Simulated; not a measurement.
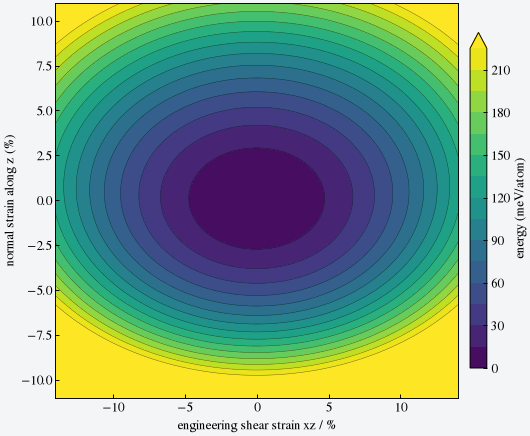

Energy landscape of BN (P4_2/mnm, No. 136; 8 atoms in the cell). The energy is mapped over two homogeneous strains (x along [1 0 0], y along [0 1 0], z along [0 0 1] of the conventional cell). The first coordinate is: engineering shear strain xz; the second: normal strain along z. Nothing is relaxed (fractional coordinates fixed). The scan uses a 9 × 9 grid; 45 points were computed and 36 follow by symmetry. Points are written as (first, second). All energies are given in meV/atom relative to the lowest grid point. The calculation used DFT PBE, scalar-relativistic, plane waves, PAW. Settings: cutoff 520 eV, k-mesh 6×6×10 in the order of the run's cell vectors, gaussian smearing 0.05 eV, no spin polarisation.

The picture shows filled contours, one colour for all values above the top of the scale. Between grid points the surface is interpolated. 

Summarise what can be read from the map.

The lowest grid point is at (0.0 %, 0.00 %). No other kind of well shows on this grid. The highest grid point, (−14.0 %, −11.00 %), lies 469 meV/atom above the lowest. Round the minimum the two coordinates are nearly uncoupled. The gap on the k-mesh is 4.8 eV at the lowest point and runs from 3.9 to 4.8 eV over the map.

The whole map (45 points run) took 8.7 min on 2 threads of Arm Neoverse N1 (shared host).

PAW datasets: the set soft_1.
